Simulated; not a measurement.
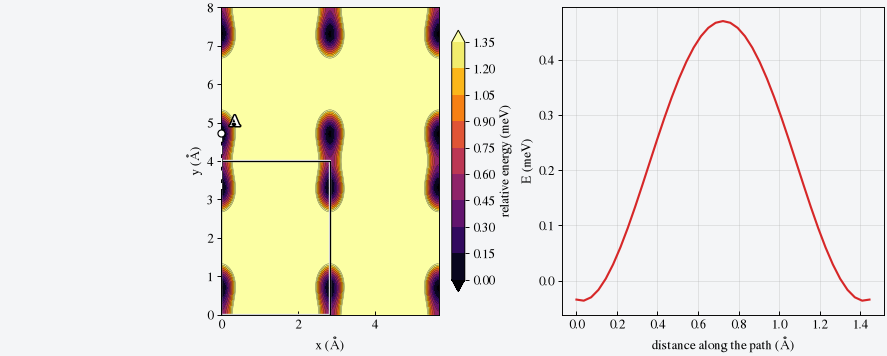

CO on a W(110) slab cut from the Fm-3m phase, its upper half relaxed before the scan (16 atoms of substrate and one adsorbate in a 2 × 2 cell). CO (O end down) is moved over the surface cell at a fixed height above a rigid substrate; the origin of the map has the adsorbate above W13; the height is held at 3.40 Å. Places are given modulo a cell vector. The map is drawn in real space over the plane of the surface. The scan uses a 6 × 10 grid; 24 points were computed and 36 follow by symmetry. Places are given in fractions of the 1 × 1 surface cell. Energies are in meV, from the lowest grid point. At a fixed height the lowest place need not be the adsorption site. The runs have no spin polarisation; a magnetic state may lie lower. Level of theory: DFT PBE+D3(BJ), scalar-relativistic, plane waves, PAW. Settings: cutoff 420 eV, k-mesh 5×4×1, gaussian smearing 0.1 eV, no spin polarisation.

In the figure: filled contours, a line along the lowest path, the outline of one cell of the 2 × 2 shown, one colour for all values above the top of the scale, the energy along the path at the right, the start A. Between grid points the surface is interpolated.

> Describe the path and its barrier.

The easiest path leads from the well at about (0.00, 0.18) of the cell vectors to a well of about the same depth at about (0.00, 0.82) of the cell vectors. Its highest point lies about 0.5 meV above the bottom of the first well on the interpolated surface, at the top site over a surface W atom, (0/6, 0/10) of the cell vectors. This is the barrier on the constrained surface; relaxing the other coordinates would change it.

PAW datasets: the set soft_1.

Run time: the run behind this (18 atoms in its input) needed 14 min of wall time on 4 threads of Intel Xeon 6975P-C (Granite Rapids). The command was `dft run input.yaml --threads 4 --pin off --max-ram 12288MiB --backend cpu --events-out ev --progress --plain --runs-dir out`. The host was shared with other jobs. The program was a development build.
